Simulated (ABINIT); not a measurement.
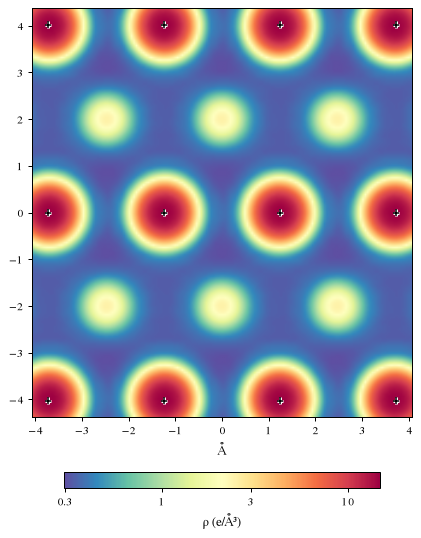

The valence electron density on a plane through atoms (crosses mark nuclei in the plane).

Level of theory: Kohn-Sham DFT of a periodic cell, PBEsol, JTH PAW PBE v2.0 in ABINIT 10.8.3.

Candidates:
A. NbAs, a = 3.45 Å, b = 3.45 Å, c = 11.68 Å, α = 90.00°, β = 90.00°, γ = 90.00°. Space group I4₁md; computed pressure about −3 GPa in this cell.
B. Mn, a = 2.48 Å, b = 2.48 Å, c = 4.03 Å, α = 90.00°, β = 90.00°, γ = 120.00°. Space group P6₃/mmc; a cell that goes back to a database of computed crystals (as listed there, or changed since), not necessarily the ambient phase; computed pressure about −10 GPa in this cell; spin-polarised.

Which system is this?

Answer. Candidate B: Mn on the (010) plane of the conventional cell, which holds Mn. Mn–Mn (2.48 Å): ρ at the midpoint is about 0.38 e/Å³.

Wall times: PBEsol band structure (2 atoms), 2.9 min on one thread of Arm Neoverse V1; PBEsol single point (4 atoms), 7 min on one thread of Arm Neoverse V2. Each time covers all that its run computed. The hosts were shared with other jobs, which can slow a run.
